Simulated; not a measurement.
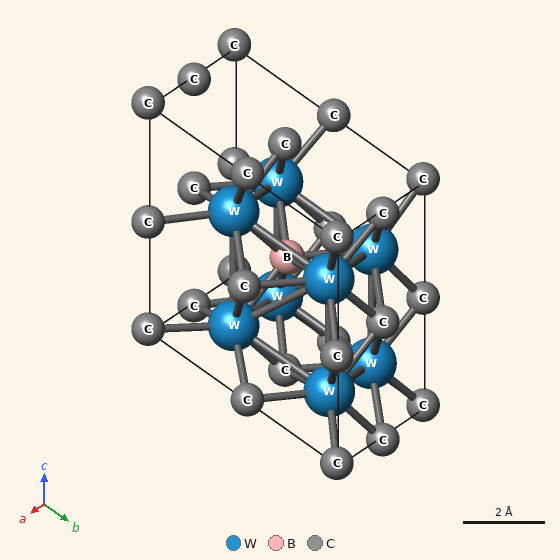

A ball-and-stick rendering, viewed slightly off an axis. The edges of the supercell are marked. The host is WC, in a cell of 16 sites, and the cell is neutral.

Name the defect and give its surroundings.

Boron on a carbon site (a substitutional impurity). It is bonded to six W in a trigonal prismatic arrangement at about 2.2 Å.

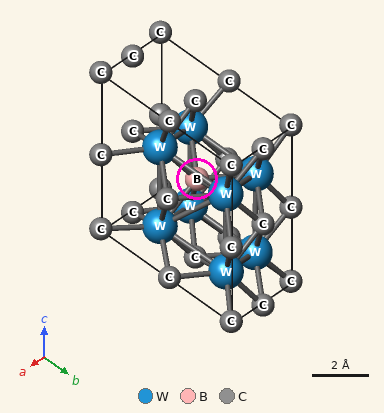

The same cell with a ring at the defect's site.

The atoms were relaxed in the host's cell with DFT PBE, scalar-relativistic, plane waves, PAW.

Run time: the PBE relaxation behind this (16 atoms in its input) needed 5.8 s of wall time on 4 threads of Intel Xeon at 2.7 GHz, with a peak memory of 0.4 GiB. The machine was shared, so the time is rough. The program was a development build.
